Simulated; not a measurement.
**Band-structure calculation, with input and output: MoTe2 (part 2 of 2)**

Continued. System: MoTe2 (P2₁/m, 12 atoms in the cell). Method: DFT LDA, scalar-relativistic, plane waves, PAW, no spin polarisation; cutoff 420 eV, 6×10×4 k-mesh, Gaussian smearing of 0.1 eV. The structure derives from an entry of the Crystallography Open Database.

Geometry of the input (Å; fractional positions):
```
6.2946  0.0000  0.0100
0.0000  3.4381  0.0000
-0.9197  0.0000  13.3365
Te 0.5570  0.7500  0.3476
Te 0.4430  0.2500  0.6524
Te 0.5873  0.2500  0.1048
Te 0.4127  0.7500  0.8952
Te 0.0950  0.7500  0.1530
Te 0.9050  0.2500  0.8470
Te 0.0553  0.2500  0.3949
Te 0.9447  0.7500  0.6051
Mo 0.3197  0.7500  0.5065
Mo 0.6803  0.2500  0.4935
Mo 0.1819  0.2500  0.0079
Mo 0.8181  0.7500  0.9921
```

What the program printed, continued
```
  k-point 2: bands = ["-47.7962", "-47.7837", "-47.7291", "-47.7161", "-23.8646", "-23.8547", "-23.8498", "-23.8481", "-23.8399", "-23.8297", "-23.8233", "-23.8220", "-23.8209", "-23.8151", "-23.8131", "-23.8018", "-23.7963", "-23.7960", "-23.7934", "-23.7921", "-23.7901", "-23.7893", "-23.7885", "-23.7810", "-23.7803", "-23.7747", "-23.7689", "-23.7680", "-23.7641", "-23.7628", "-23.7602", "-23.7515", "-23.7509", "-23.7460", "-23.7286", "-23.7265", "-23.7196", "-23.7122", "-23.7114", "-23.7067", "-23.6951", "-23.6856", "-23.6777", "-23.6727", "-22.1309", "-22.1204", "-22.0115", "-22.0105", "-21.9988", "-21.9968", "-21.8426", "-21.8340", "-21.8264", "-21.8202", "-21.6764", "-21.6625", "-0.3044", "-0.2765", "0.9254", "0.9481", "1.5113", "1.5119", "1.9845", "1.9962", "7.0421", "7.0987", "7.5156", "7.5669", "8.0102", "8.1707", "8.8130", "9.1218", "9.9289", "10.1235", "10.4535", "10.4654", "10.4878", "10.5094", "10.7642", "10.8215", "11.1319", "11.3149", "11.5883", "11.6870", "12.2047", "12.2831", "12.3907", "12.4402", "13.0535", "13.0722", "13.2253", "13.3095", "13.5632", "13.6852", "14.0336", "14.0928", "14.6134", "14.8819", "15.1229", "15.1947", "15.2593", "15.2669", "16.4012", "16.4188", "16.4532", "16.4956", "16.5335", "16.5526", "17.9016", "18.0817", "18.2837", "18.5180", "18.8651", "18.9111", "19.6818", "19.7503", "20.3013", "20.3399", "21.1974", "21.2218", "21.7800", "21.8780"]
  k-point 83: bands = ["-47.7560", "-47.7560", "-47.7433", "-47.7433", "-23.8673", "-23.8673", "-23.8410", "-23.8410", "-23.8303", "-23.8303", "-23.8271", "-23.8271", "-23.8067", "-23.8067", "-23.8040", "-23.8040", "-23.8018", "-23.8018", "-23.7973", "-23.7973", "-23.7866", "-23.7866", "-23.7798", "-23.7798", "-23.7713", "-23.7713", "-23.7691", "-23.7691", "-23.7614", "-23.7614", "-23.7584", "-23.7584", "-23.7388", "-23.7388", "-23.7277", "-23.7277", "-23.7226", "-23.7226", "-23.7073", "-23.7073", "-23.6889", "-23.6889", "-23.6734", "-23.6734", "-22.1603", "-22.1603", "-22.1484", "-22.1484", "-21.9210", "-21.9210", "-21.9071", "-21.9071", "-21.7383", "-21.7383", "-21.7235", "-21.7235", "1.8284", "1.8284", "1.9416", "1.9416", "2.1903", "2.1903", "2.2732", "2.2732", "6.9119", "6.9119", "6.9997", "6.9997", "7.9377", "7.9377", "8.0870", "8.0870", "9.3279", "9.3279", "9.5713", "9.5713", "10.2711", "10.2711", "10.3727", "10.3727", "10.7008", "10.7008", "10.7349", "10.7349", "11.1169", "11.1169", "11.2209", "11.2209", "12.0131", "12.0131", "12.1124", "12.1124", "14.1350", "14.1350", "14.1586", "14.1586", "14.7804", "14.7804", "14.8973", "14.8973", "15.2578", "15.2578", "15.4387", "15.4387", "16.4467", "16.4467", "16.6352", "16.6352", "17.6661", "17.6661", "17.8568", "17.8568", "18.2476", "18.2476", "18.5380", "18.5380", "19.2888", "19.2888", "19.5908", "19.5908", "20.3361", "20.3361"]
--- Löwdin populations: 12 sites ---
  site symbol       q [e]
     0     Te     15.8536
     1     Te     15.8536
     2     Te     15.9084
     3     Te     15.9084
     4     Te     15.8474
     5     Te     15.8474
     6     Te     15.9026
     7     Te     15.9026
     8     Mo     14.0548
     9     Mo     14.0548
    10     Mo     14.0551
    11     Mo     14.0551
  spilling = 0.004109 (of n_electrons = 184.000000)
```

File populations.tsv
```
# site	symbol	l	j	q
# orbitals = lowdin
# n_electrons = 184.000000
# spilling = 0.004109
0	Te	0_5S	-	1.816055
0	Te	1_5P	-	4.040289
0	Te	2_4D	-	9.997273
1	Te	0_5S	-	1.816055
1	Te	1_5P	-	4.040289
1	Te	2_4D	-	9.997273
2	Te	0_5S	-	1.815192
2	Te	1_5P	-	4.095263
2	Te	2_4D	-	9.997961
3	Te	0_5S	-	1.815192
3	Te	1_5P	-	4.095263
3	Te	2_4D	-	9.997961
4	Te	0_5S	-	1.818719
4	Te	1_5P	-	4.031417
4	Te	2_4D	-	9.997298
5	Te	0_5S	-	1.818719
5	Te	1_5P	-	4.031417
5	Te	2_4D	-	9.997298
6	Te	0_5S	-	1.814353
6	Te	1_5P	-	4.090309
6	Te	2_4D	-	9.997948
7	Te	0_5S	-	1.814353
7	Te	1_5P	-	4.090309
7	Te	2_4D	-	9.997948
8	Mo	0_4S	-	1.968374
8	Mo	0_5S	-	0.575345
8	Mo	1_4P	-	5.994084
8	Mo	2_4D	-	5.517005
9	Mo	0_4S	-	1.968374
9	Mo	0_5S	-	0.575345
9	Mo	1_4P	-	5.994084
9	Mo	2_4D	-	5.517005
10	Mo	0_4S	-	1.968344
10	Mo	0_5S	-	0.575182
10	Mo	1_4P	-	5.994070
10	Mo	2_4D	-	5.517460
11	Mo	0_4S	-	1.968344
11	Mo	0_5S	-	0.575182
11	Mo	1_4P	-	5.994070
11	Mo	2_4D	-	5.517460
```

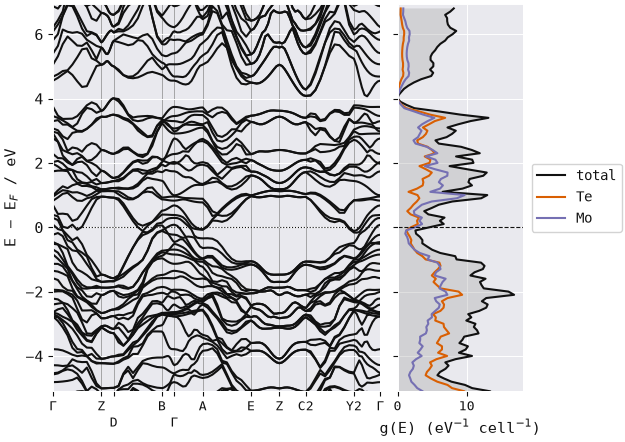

*Band structure along Γ–Z–D–B–Γ–A–E–Z–C2–Y2–Γ and density of states (projected on Löwdin-orthogonalised atomic shells), with energies from the Fermi level.*

Bands cross the Fermi level: a metal at this level of theory.

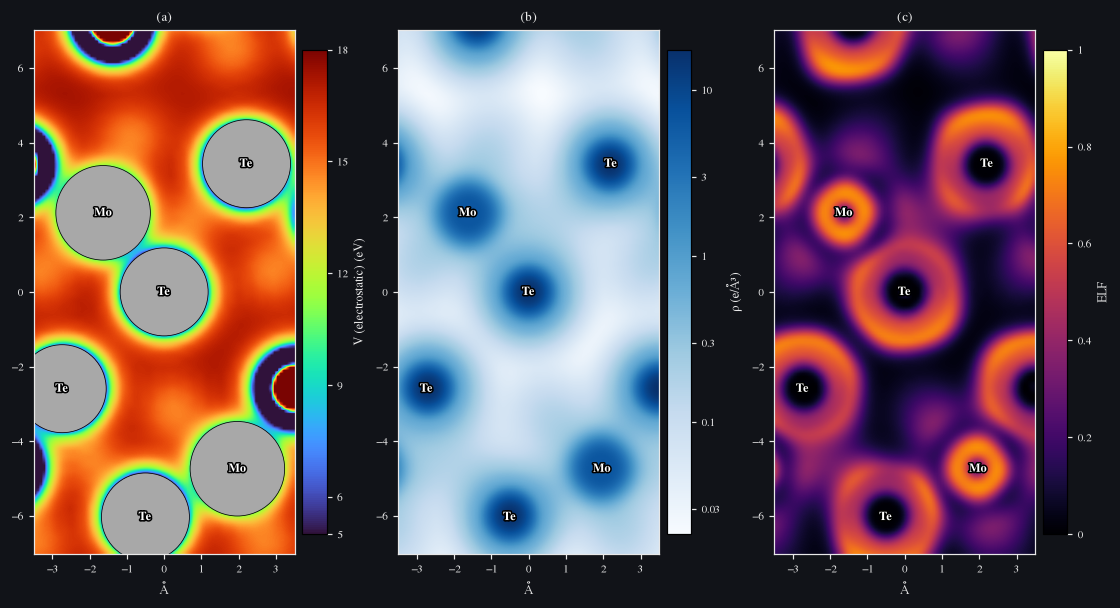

*(a) electrostatic potential (local pseudopotential plus Hartree) felt by an electron; (b) valence pseudo-density; (c) ELF on the (010) plane of the conventional cell. Grey discs, where drawn, cover atomic cores.*

Te–Mo (2.68 Å): the density is about 0.45 e/Å³ at the midpoint; the ELF is about 0.45 at the midpoint. Te–Mo (2.78 Å): ρ is about 0.41 e/Å³ halfway; the ELF peaks at about 0.70 between the atoms. Away from the nuclei the density in this plane falls to 0.02 e/Å³ at its lowest. The strong features right at Mo lie inside the PAW spheres (semicore, d or f shells) and say nothing about bonding. Outside the cores the potential energy rises away from the atoms and is highest about 2.3 Å from the nearest atoms; outside the discs it spans about 12 eV, and its zero is arbitrary. In a PAW calculation such maps are meaningful between the atoms, not at the nuclei.

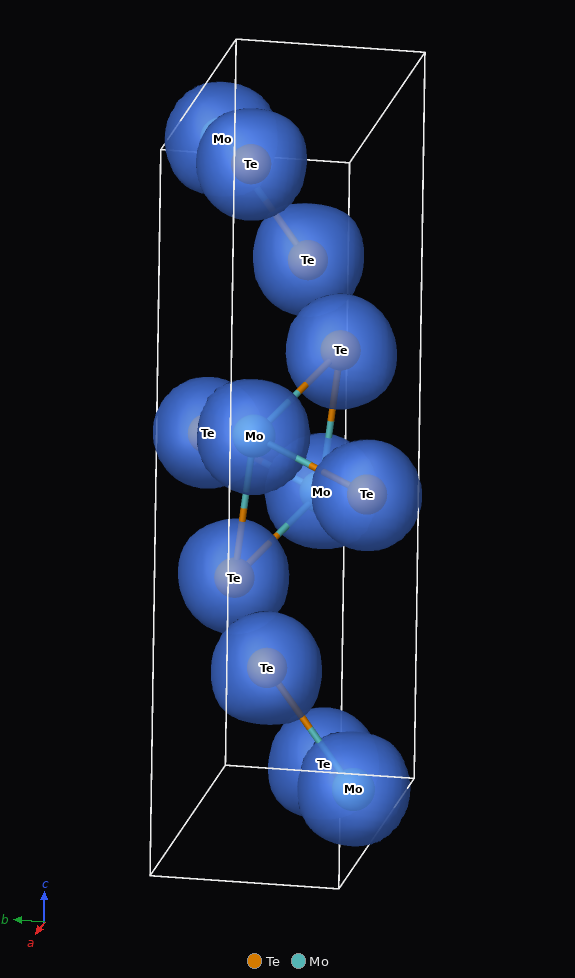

*Isosurface of the valence charge density (pseudo) at 0.6 e/Å³ (blue), seen at an oblique angle. Sticks mark near contacts. The outline is the cell set on symmetry axes.*

At this value the density breaks into separate islands; it holds about 75 % of the electrons treated as valence (semicore included). It is pinched off along the Te–Mo (2.68 Å) and Te–Mo (2.76 Å) contacts. On the grid the lowest density along these lines, outside the cores, is 0.46 e/Å³ (Te–Mo, 2.68 Å) and 0.41 e/Å³ (Te–Mo, 2.76 Å).

Time and hardware: the LDA single point behind this (12 atoms in its input) took 3 min on 8 threads of Intel Xeon at 2.5 GHz (Skylake/Cascade Lake), with a peak memory of 4.9 GiB. Launch command: `dft run input.yaml --threads 8 --pin off --max-ram 22528MiB --backend cpu --events-out ev --progress --plain --runs-dir out`. The host was shared, and the program was a development build.
